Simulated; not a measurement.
System: CaF2, space group Fm-3m (No. 225), 3 atoms in the cell.

```
Ca F
1.0
     0.00000    2.75544    2.75544
     2.75544    0.00000    2.75544
     2.75544    2.75544    0.00000
Ca F
1 2
Direct
  0.00000 0.00000 0.00000
  0.25000 0.25000 0.25000
  0.75000 0.75000 0.75000
```

Method: DFT PBE, scalar-relativistic, plane waves, PAW, no spin polarisation, 8×8×8 k mesh, 420 eV cutoff.

What does the optical spectrum look like?

The smallest direct gap is 7.39 eV; Im ε reaches a twentieth of its peak at about 7.7 eV. The most prominent peaks of Im ε lie at 10.0 eV (5.4) and 10.6 eV (5.4). All three diagonal components agree, so the response is isotropic. It doesn't absorb visible light: direct transitions start above 3.2 eV, in the ultraviolet.

Independent particles: no excitons or local fields.

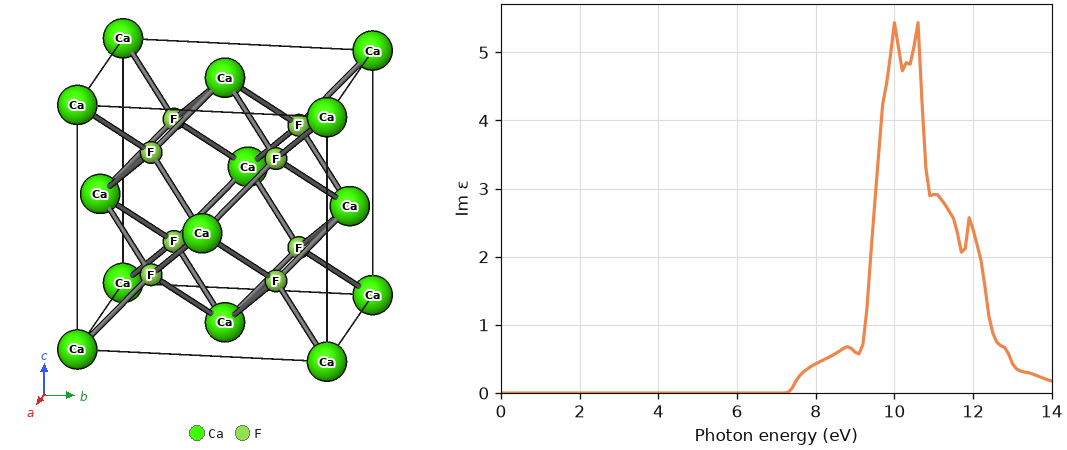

Imaginary part of the dielectric function from interband transitions, 12×12×12 mesh, 0.1 eV broadening. The structure is drawn too.

Time and hardware: the PBE single point behind this (3 atoms in its input) took 19 s (wall time) on one thread of AMD EPYC 7R43 (Zen 3), with a peak memory of 0.72 GiB. The host was shared, and the program was a development build.
